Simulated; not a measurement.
System: antifluorite-type Li2Se, space group Fm-3m (No. 225), 3 atoms in the primitive cell, relaxed with r2SCAN; cubic a = 5.987 Å. Starting point: HSE06, built-in PAW set, no spin polarisation, no spin-orbit coupling, 6×6×6 k mesh, 420 eV cutoff, fixed occupations. Many-body step: G0W0 with empty bands 397, screening cutoff 220 eV and frequency treatment contour deformation.

In HSE06 the smallest gap over these k points is 3.82 eV, with direct gaps of 4.38 eV at Γ, 5.38 eV at X and 6.75 eV at L.

### What does G0W0 give?

Over the k points that were corrected, the smallest gap goes from 3.82 eV in HSE06 (Γ to X) to 4.94 eV in G0W0 (Γ to X), a change of +1.12 eV (+30 %). Counted from the valence top, the lowest empty level moves by +1.14 eV at Γ, +1.12 eV at X and +1.24 eV at L; over the 10 points that were corrected the shifts run from +1.12 to +1.24 eV: a spread of 0.12 eV on a mean of 1.17 eV, so one scissor shift describes this level well. Down to 1.8 eV under the top, the filled levels keep their spacing within a few percent.

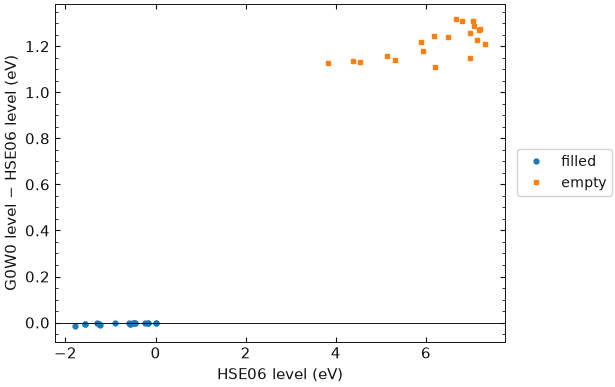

Change of each level from HSE06 to G0W0 against its HSE06 energy, both sets counted from their own valence top.

| k point | HSE06 direct gap (eV) | G0W0 direct gap (eV) |
| --- | --- | --- |
| Γ | 4.38 | 5.52 |
| X | 5.38 | 6.52 |
| L | 6.75 | 8.00 |

Spin-orbit coupling is left out, which matters for Se. The PAW data sets were made with another functional. The cell comes from a database of computed structures, and whether it is the stable form of this composition wasn't checked. Bands, cutoffs and mesh are finite, so these values aren't at the basis limit.

The run behind this (3 atoms in its input) took 2 min of wall time on one NVIDIA H100 GPU, with 2 threads of AMD EPYC 7R13 (Zen 3). The host was shared, so the time is rough. The program was a development build.
